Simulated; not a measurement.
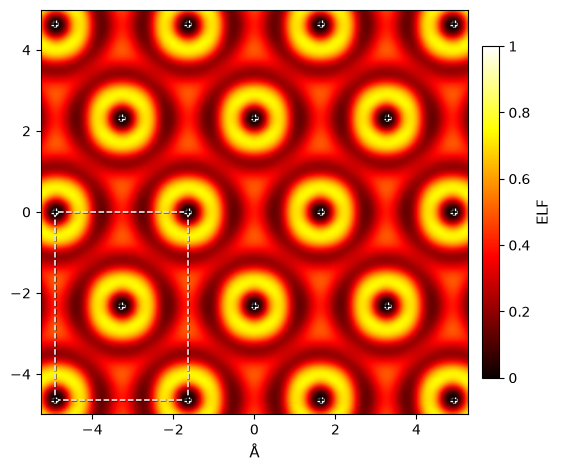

The ELF on a plane through atoms (crosses mark nuclei in the plane).

The calculation used DFT PBEsol, scalar-relativistic, plane waves, PAW.

Candidates:
A. TiAl₃, a = 3.87 Å, b = 3.87 Å, c = 8.32 Å, α = 90.00°, β = 90.00°, γ = 90.00°. Space group I4/mmm; a cell that goes back to a database of computed crystals (as listed there, or changed since), not necessarily the ambient phase; computed without spin polarisation.
B. Ta, a = 3.28 Å, b = 3.28 Å, c = 3.28 Å, α = 90.00°, β = 90.00°, γ = 90.00°. Space group Im-3m; computed without spin polarisation.

**Which system is this?**

Candidate B: Ta on the (101) plane of the conventional cell, which holds Ta. Ta–Ta (2.84 Å): the ELF is about 0.30 at the midpoint; no localised pair shows between them.

Run times: of two timed runs behind this, the shorter needed 3.3 s of wall time and the longer 21 s, on 1 to 2 threads of Intel Xeon 6975P-C (Granite Rapids). The hosts were shared with other jobs. The program was a development build.
